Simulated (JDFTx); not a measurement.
# Geometry relaxation of InP (part 2 of 2)

Continued. System: InP (4 atoms in the cell). Method: Kohn-Sham DFT of a periodic cell, PBE with D2, PseudoDojo-SR-PBE-0.5-standard, no spin polarisation (JDFTx 1.7.0 (patched build)); cutoff 952.4 eV, 6×6×3 k-mesh, fermi-dirac of 0.05 eV. The structure derives from a Materials Project entry.

Geometry of the input (Å; fractional positions):
```
4.1681  0.0000  0.0000
-2.0841  3.6097  0.0000
0.0000  0.0000  6.8400
In 0.3333  0.6667  0.0002
In 0.6667  0.3333  0.5002
P  0.3333  0.6667  0.3748
P  0.6667  0.3333  0.8748
```

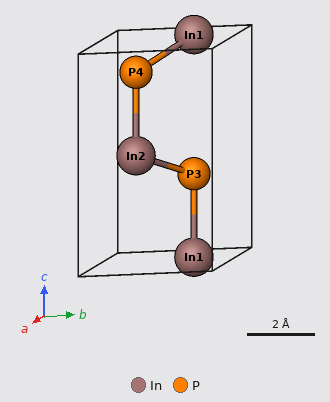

The geometry at step 2 of the log (ball-and-stick view of the cell of the calculation, seen slightly off an axis; atoms are numbered from 1 in the order of the input).

Log, continued:
```
-------- Electronic minimization -----------
Will mix electronic density at each iteration.
	FillingsUpdate:  mu: +0.269708476  nElectrons: 36.000000
	FillingsUpdate:  mu: +0.286539551  nElectrons: 36.000000
SCF: Cycle:  0   F: -126.629702264170731   dF: -1.950e-03   |Residual|: 5.288e-03   |deigs|: 8.063e-04
	FillingsUpdate:  mu: +0.286402306  nElectrons: 36.000000
SCF: Cycle:  1   F: -126.629732909681380   dF: -3.065e-05   |Residual|: 2.072e-03   |deigs|: 1.143e-03
	FillingsUpdate:  mu: +0.286244066  nElectrons: 36.000000
SCF: Cycle:  2   F: -126.629741147197095   dF: -8.238e-06   |Residual|: 9.177e-04   |deigs|: 7.353e-04
	FillingsUpdate:  mu: +0.286151021  nElectrons: 36.000000
SCF: Cycle:  3   F: -126.629741910504364   dF: -7.633e-07   |Residual|: 3.042e-04   |deigs|: 1.110e-04
	FillingsUpdate:  mu: +0.286115557  nElectrons: 36.000000
SCF: Cycle:  4   F: -126.629742204343202   dF: -2.938e-07   |Residual|: 1.309e-04   |deigs|: 9.756e-05
	FillingsUpdate:  mu: +0.286116752  nElectrons: 36.000000
SCF: Cycle:  5   F: -126.629742283614902   dF: -7.927e-08   |Residual|: 7.455e-05   |deigs|: 2.920e-05
	FillingsUpdate:  mu: +0.286109705  nElectrons: 36.000000
SCF: Cycle:  6   F: -126.629742313006773   dF: -2.939e-08   |Residual|: 3.609e-05   |deigs|: 2.101e-05
	FillingsUpdate:  mu: +0.286107609  nElectrons: 36.000000
SCF: Cycle:  7   F: -126.629742327703767   dF: -1.470e-08   |Residual|: 1.865e-05   |deigs|: 6.737e-05
	FillingsUpdate:  mu: +0.286107604  nElectrons: 36.000000
SCF: Cycle:  8   F: -126.629742337118557   dF: -9.415e-09   |Residual|: 9.676e-06   |deigs|: 6.270e-05
	FillingsUpdate:  mu: +0.286107363  nElectrons: 36.000000
SCF: Cycle:  9   F: -126.629742341457813   dF: -4.339e-09   |Residual|: 5.239e-06   |deigs|: 2.131e-05
	FillingsUpdate:  mu: +0.286107352  nElectrons: 36.000000
SCF: Cycle: 10   F: -126.629742345263423   dF: -3.806e-09   |Residual|: 2.705e-06   |deigs|: 3.267e-05
	FillingsUpdate:  mu: +0.286107388  nElectrons: 36.000000
SCF: Cycle: 11   F: -126.629742347018691   dF: -1.755e-09   |Residual|: 2.972e-06   |deigs|: 1.701e-05
	FillingsUpdate:  mu: +0.286107347  nElectrons: 36.000000
SCF: Cycle: 12   F: -126.629742348297057   dF: -1.278e-09   |Residual|: 1.630e-06   |deigs|: 2.723e-05
	FillingsUpdate:  mu: +0.286107392  nElectrons: 36.000000
SCF: Cycle: 13   F: -126.629742348931401   dF: -6.343e-10   |Residual|: 2.097e-06   |deigs|: 1.606e-05
	FillingsUpdate:  mu: +0.286107374  nElectrons: 36.000000
SCF: Cycle: 14   F: -126.629742349247053   dF: -3.157e-10   |Residual|: 2.506e-06   |deigs|: 1.017e-05
SCF: Converged (|Delta E|<1.000000e-09 for 2 iters).

Setting wave functions to eigenvectors of Hamiltonian
# Lattice vectors:
R =
[      7.78962     -3.89481            0  ]
[ -1.90376e-12      6.74601            0  ]
[            0            0      12.7749  ]
unit cell volume = 671.306

# Strain tensor in Cartesian coordinates:
[   -0.0110417 -2.41757e-13            0  ]
[ -2.41699e-13   -0.0110417            0  ]
[            0            0   -0.0116669  ]

# Stress tensor in Cartesian coordinates [Eh/a0^3]:
[ -2.94243e-06            0            0  ]
[            0 -2.94243e-06            0  ]
[            0            0 -1.72755e-06  ]

# Ionic positions in cartesian coordinates:
ion In   0.000000000097798   4.497337150889368   0.001831231094149 1
ion In   3.894808222168887   2.248668575443733   6.389283757715940 1
ion P   0.000000000097798   4.497337150889368   4.788770938757061 1
ion P   3.894808222168887   2.248668575443733  11.176223465378852 1

# Forces in Cartesian coordinates:
force In  -0.000000000000000  -0.000000000000000   0.000064989739858 1
force In  -0.000000000000000   0.000000000000000   0.000064989739858 1
force P  -0.000000000000000  -0.000000000000000  -0.000065082310678 1
force P   0.000000000000000  -0.000000000000000  -0.000065082310678 1

# Energy components:
   Eewald =      -89.9852920236650675
       EH =       36.7284708259937958
     Eloc =     -110.5270486924236479
      Enl =      -27.6255730401789776
     EvdW =       -0.0518924498221039
      Exc =      -44.2452296276994588
 Exc_core =       20.2072275197342712
       KE =       88.8695953432152237
-------------------------------------
     Etot =     -126.6297421448459772
       TS =        0.0000002044010731
-------------------------------------
        F =     -126.6297423492470529

LatticeMinimize: Iter:   2  F: -126.629742349247053  |grad|_K:  3.655e-04  alpha:  1.000e+00  linmin:  9.692e-01

#--- Lowdin population analysis ---
# oxidation-state In +0.338 +0.338
# oxidation-state P -0.301 -0.301

-------- Electronic minimization -----------
Will mix electronic density at each iteration.
	FillingsUpdate:  mu: +0.286107374  nElectrons: 36.000000
	FillingsUpdate:  mu: +0.285473096  nElectrons: 36.000000
SCF: Cycle:  0   F: -126.629742749881643   dF: -3.645e-06   |Residual|: 2.854e-04   |deigs|: 1.093e-05
	FillingsUpdate:  mu: +0.285476577  nElectrons: 36.000000
SCF: Cycle:  1   F: -126.629742948242423   dF: -1.984e-07   |Residual|: 1.375e-04   |deigs|: 4.099e-05
	FillingsUpdate:  mu: +0.285480693  nElectrons: 36.000000
SCF: Cycle:  2   F: -126.629743001434989   dF: -5.319e-08   |Residual|: 4.883e-05   |deigs|: 3.542e-05
	FillingsUpdate:  mu: +0.285481764  nElectrons: 36.000000
SCF: Cycle:  3   F: -126.629743011346761   dF: -9.912e-09   |Residual|: 2.959e-05   |deigs|: 9.493e-06
	FillingsUpdate:  mu: +0.285483428  nElectrons: 36.000000
SCF: Cycle:  4   F: -126.629743015405793   dF: -4.059e-09   |Residual|: 7.038e-06   |deigs|: 9.940e-06
	FillingsUpdate:  mu: +0.285483730  nElectrons: 36.000000
SCF: Cycle:  5   F: -126.629743017218587   dF: -1.813e-09   |Residual|: 4.240e-06   |deigs|: 2.296e-05
	FillingsUpdate:  mu: +0.285484064  nElectrons: 36.000000
SCF: Cycle:  6   F: -126.629743018001676   dF: -7.831e-10   |Residual|: 1.507e-06   |deigs|: 1.016e-05
	FillingsUpdate:  mu: +0.285484181  nElectrons: 36.000000
SCF: Cycle:  7   F: -126.629743018429949   dF: -4.283e-10   |Residual|: 7.725e-07   |deigs|: 7.715e-06
SCF: Converged (|Delta E|<1.000000e-09 for 2 iters).

Setting wave functions to eigenvectors of Hamiltonian
# Lattice vectors:
R =
[      7.79294     -3.89647            0  ]
[ -1.83302e-12      6.74889            0  ]
[            0            0       12.778  ]
unit cell volume = 672.042

# Strain tensor in Cartesian coordinates:
[   -0.0106192 -2.32781e-13            0  ]
[ -2.32718e-13   -0.0106192            0  ]
[            0            0   -0.0114284  ]

# Stress tensor in Cartesian coordinates [Eh/a0^3]:
[  5.86016e-07            0            0  ]
[            0  5.86016e-07            0  ]
[            0            0 -1.28325e-06  ]

# Ionic positions in cartesian coordinates:
ion In   0.000000000097881   4.499258399268925   0.002984786439323 1
ion In   3.896472072072689   2.249629199633546   6.391978656613374 1
ion P   0.000000000097881   4.499258399268925   4.788773394158765 1
ion P   3.896472072072689   2.249629199633546  11.177767264332816 1

# Forces in Cartesian coordinates:
force In  -0.000000000000000  -0.000000000000000  -0.000185161877570 1
force In   0.000000000000000   0.000000000000000  -0.000185161877570 1
force P   0.000000000000000  -0.000000000000000   0.000174910178976 1
force P   0.000000000000000  -0.000000000000000   0.000174910178976 1

# Energy components:
   Eewald =      -89.9526261645891907
       EH =       36.7457148583953384
     Eloc =     -110.5754557929012805
      Enl =      -27.6268184646716080
     EvdW =       -0.0517866981682739
      Exc =      -44.2441364381406572
 Exc_core =       20.2072275094307052
       KE =       88.8681383900767798
-------------------------------------
     Etot =     -126.6297428005681809
       TS =        0.0000002178617691
-------------------------------------
        F =     -126.6297430184299486

LatticeMinimize: Iter:   3  F: -126.629743018429949  |grad|_K:  3.783e-04  alpha:  1.000e+00  linmin:  3.678e-01

#--- Lowdin population analysis ---
# oxidation-state In +0.338 +0.338
# oxidation-state P -0.301 -0.301

-------- Electronic minimization -----------
Will mix electronic density at each iteration.
	FillingsUpdate:  mu: +0.285484181  nElectrons: 36.000000
	FillingsUpdate:  mu: +0.285341733  nElectrons: 36.000000
SCF: Cycle:  0   F: -126.629743247647724   dF: -4.788e-07   |Residual|: 1.543e-04   |deigs|: 7.344e-06
	FillingsUpdate:  mu: +0.285345379  nElectrons: 36.000000
SCF: Cycle:  1   F: -126.629743315710527   dF: -6.806e-08   |Residual|: 8.095e-05   |deigs|: 1.076e-05
	FillingsUpdate:  mu: +0.285348073  nElectrons: 36.000000
[... 3 further cycles ...]
SCF: Cycle:  5   F: -126.629743345118328   dF: -9.050e-10   |Residual|: 1.955e-06   |deigs|: 5.465e-06
	FillingsUpdate:  mu: +0.285349149  nElectrons: 36.000000
SCF: Cycle:  6   F: -126.629743345662803   dF: -5.445e-10   |Residual|: 9.610e-07   |deigs|: 1.692e-05
SCF: Converged (|Delta E|<1.000000e-09 for 2 iters).

Setting wave functions to eigenvectors of Hamiltonian
# Lattice vectors:
R =
[      7.79331     -3.89666            0  ]
[  -1.8252e-12      6.74921            0  ]
[            0            0      12.7795  ]
unit cell volume = 672.184

# Strain tensor in Cartesian coordinates:
[   -0.0105726 -2.31795e-13            0  ]
[ -2.31725e-13   -0.0105726            0  ]
[            0            0   -0.0113123  ]

# Stress tensor in Cartesian coordinates [Eh/a0^3]:
[  3.39051e-07            0            0  ]
[            0  3.39051e-07            0  ]
[            0            0  5.77353e-07  ]

# Ionic positions in cartesian coordinates:
ion In   0.000000000097890   4.499470590954601   0.002050870084252 1
ion In   3.896655835462972   2.249735295476389   6.391795349929371 1
ion P   0.000000000097890   4.499470590954601   4.790270269268353 1
ion P   3.896655835462972   2.249735295476389  11.180014749113470 1

# Forces in Cartesian coordinates:
force In  -0.000000000000000  -0.000000000000000   0.000015474487275 1
force In  -0.000000000000000  -0.000000000000000   0.000015474487275 1
force P   0.000000000000000   0.000000000000000   0.000003317663339 1
force P   0.000000000000000  -0.000000000000000   0.000003317663339 1

# Energy components:
   Eewald =      -89.9460817171794957
       EH =       36.7492751440291769
     Eloc =     -110.5852868604508501
      Enl =      -27.6270438199431005
     EvdW =       -0.0517667842476931
      Exc =      -44.2439347625235158
 Exc_core =       20.2072275116690214
       KE =       88.8678681615372739
-------------------------------------
     Etot =     -126.6297431271091796
       TS =        0.0000002185536232
-------------------------------------
        F =     -126.6297433456628028

LatticeMinimize: Iter:   4  F: -126.629743345662803  |grad|_K:  5.825e-05  alpha:  1.000e+00  linmin:  9.494e-02
LatticeMinimize: Converged (|Delta F|<1.000000e-06 for 2 iters).

#--- Lowdin population analysis ---
# oxidation-state In +0.338 +0.338
# oxidation-state P -0.301 -0.301

Dumping 'run.eigStats' ...
	eMin: -0.263373 at state 6 ( [ +0.000000 +0.500000 +0.000000 ] spin 0 )
	HOMO: +0.269259 at state 0 ( [ +0.000000 +0.000000 +0.000000 ] spin 0 )
	mu  : +0.285349
	LUMO: +0.300030 at state 0 ( [ +0.000000 +0.000000 +0.000000 ] spin 0 )
	eMax: +0.555984 at state 13 ( [ +0.333333 +0.333333 +0.333333 ] spin 0 )
	HOMO-LUMO gap: +0.030771
	Optical gap  : +0.030771 at state 0 ( [ +0.000000 +0.000000 +0.000000 ] spin 0 )
Done!
```

Trajectory as extended XYZ (Å, eV, eV/Å), 5 frames, from step=0 to step=4:
```
4
Lattice="4.1681 0.0000 0.0000 -2.0841 3.6097 0.0000 0.0000 0.0000 6.8400" Properties=species:S:1:pos:R:3:forces:R:3 step=0 energy=-3445.74933
In    0.0000    2.4065    0.0013    0.0000   0.0000  -0.0038
In    2.0841    1.2032    3.4213    0.0000   0.0000  -0.0038
P     0.0000    2.4065    2.5637    0.0000   0.0000   0.0037
P     2.0841    1.2032    5.9837    0.0000   0.0000   0.0037
4
Lattice="4.1607 -0.0000 0.0000 -2.0803 3.6032 0.0000 0.0000 0.0000 6.8272" Properties=species:S:1:pos:R:3:forces:R:3 step=1 energy=-3445.75581
In    0.0000    2.4022    0.0012    0.0000   0.0000  -0.0013
In    2.0803    1.2011    3.4148    0.0000   0.0000  -0.0013
P     0.0000    2.4022    2.5590    0.0000   0.0000   0.0016
P     2.0803    1.2011    5.9726    0.0000   0.0000   0.0016
4
Lattice="4.1221 -0.0000 0.0000 -2.0610 3.5698 0.0000 0.0000 0.0000 6.7602" Properties=species:S:1:pos:R:3:forces:R:3 step=2 energy=-3445.77083
In    0.0000    2.3799    0.0010    0.0000   0.0000   0.0033
In    2.0610    1.1899    3.3811    0.0000   0.0000   0.0033
P     0.0000    2.3799    2.5341    0.0000   0.0000  -0.0033
P     2.0610    1.1899    5.9142    0.0000   0.0000  -0.0033
4
Lattice="4.1238 -0.0000 0.0000 -2.0619 3.5714 0.0000 0.0000 0.0000 6.7618" Properties=species:S:1:pos:R:3:forces:R:3 step=3 energy=-3445.77085
In    0.0000    2.3809    0.0016    0.0000   0.0000  -0.0095
In    2.0619    1.1905    3.3825    0.0000   0.0000  -0.0095
P     0.0000    2.3809    2.5341    0.0000   0.0000   0.0090
P     2.0619    1.1905    5.9150    0.0000   0.0000   0.0090
4
Lattice="4.1240 -0.0000 0.0000 -2.0620 3.5715 0.0000 0.0000 0.0000 6.7626" Properties=species:S:1:pos:R:3:forces:R:3 step=4 energy=-3445.77086
In    0.0000    2.3810    0.0011    0.0000   0.0000   0.0008
In    2.0620    1.1905    3.3824    0.0000   0.0000   0.0008
P     0.0000    2.3810    2.5349    0.0000   0.0000   0.0002
P     2.0620    1.1905    5.9162    0.0000   0.0000   0.0002
```

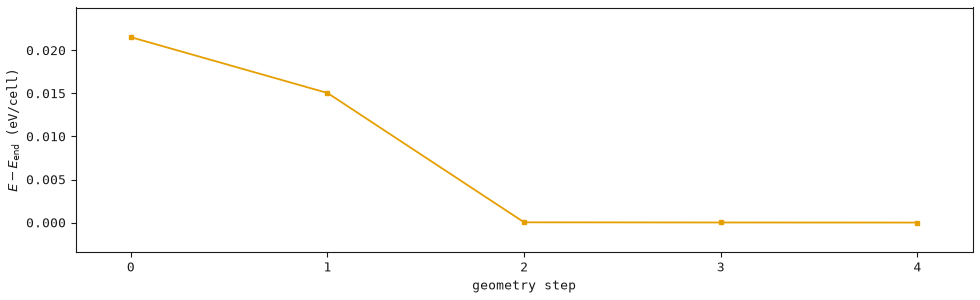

Progress of the relaxation, step by step (steps are counted from 0).

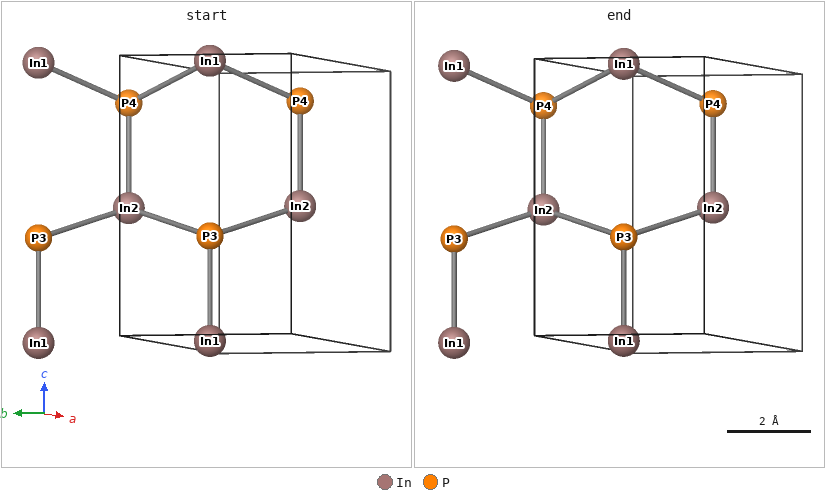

Before (left) and after (right) the relaxation, at one scale (ball-and-stick view of the cell of the calculation, repeated 1 × 2 × 1, seen at an oblique angle). After 4 geometry steps the energy has fallen by 21.5 meV per cell of the calculation. The largest force component goes from 0.0038 to 0.0008 eV/Å. The atoms keep their places relative to the cell (all moves are under 0.005 Å). The drawn cell changes as follows: a = b 4.168 → 4.124 Å (−1.1 %), c 6.840 → 6.763 Å (−1.1 %); the volume changes by −3.2 %. Among the contacts that change: In1–P3 2.562 → 2.534 Å, In1–P4 2.555 → 2.527 Å. The space group stays P6_3mc (No. 186). (Atoms are counted from 1 in the order of the input.)

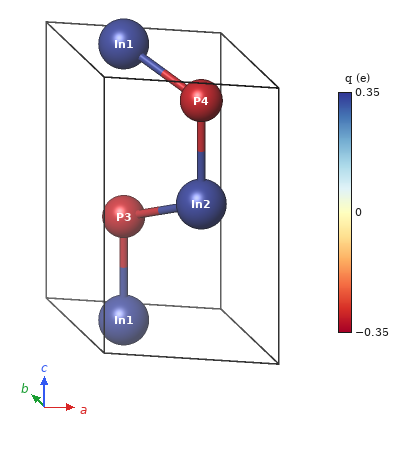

Löwdin charges, as the colour of each atom (ball-and-stick view of the cell of the calculation, seen slightly off an axis; atoms are numbered from 1 in the order of the input). By element: In +0.34 and P −0.30 e.

Command: `jdftx -c 1 -i InP.in -o InP.out`.
